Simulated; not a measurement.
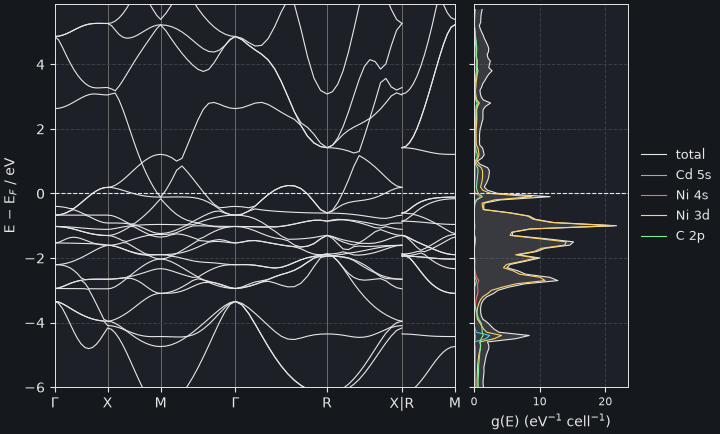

Band structure and density of states of CdNi₃C, space group Pm-3m, 5 atoms in the cell. Method: DFT PBE, scalar-relativistic, plane waves, PAW, no spin polarisation, 10×10×10 k mesh, Gaussian smearing of 0.1 eV. Energies are counted from the Fermi level. The partial curves are projected on Löwdin-orthogonalised atomic shells; they sum to less than the total at higher energies, where shells without a projector contribute.

A metal: 2 bands cross the Fermi level along this path. The last band that the electron count would fill rises to 0.25 eV above the Fermi level between Γ and R, leaving holes there, and the next band dips to 0.61 eV below it at R, holding electrons: an overlap of 0.85 eV. At X the nearest levels lie 0.67 eV below and 0.19 eV above the Fermi level. The density of states at the Fermi level isn't well fixed here: it changes fast, and within 0.3 eV it runs from 1.5 to 12 per eV and cell.

The run has no spin polarisation, so a magnetic state may lie lower.

Timing: the PBE single point behind this (5 atoms in its input) took 58 s (wall time) on one thread (processor not recorded). The program was a development build.
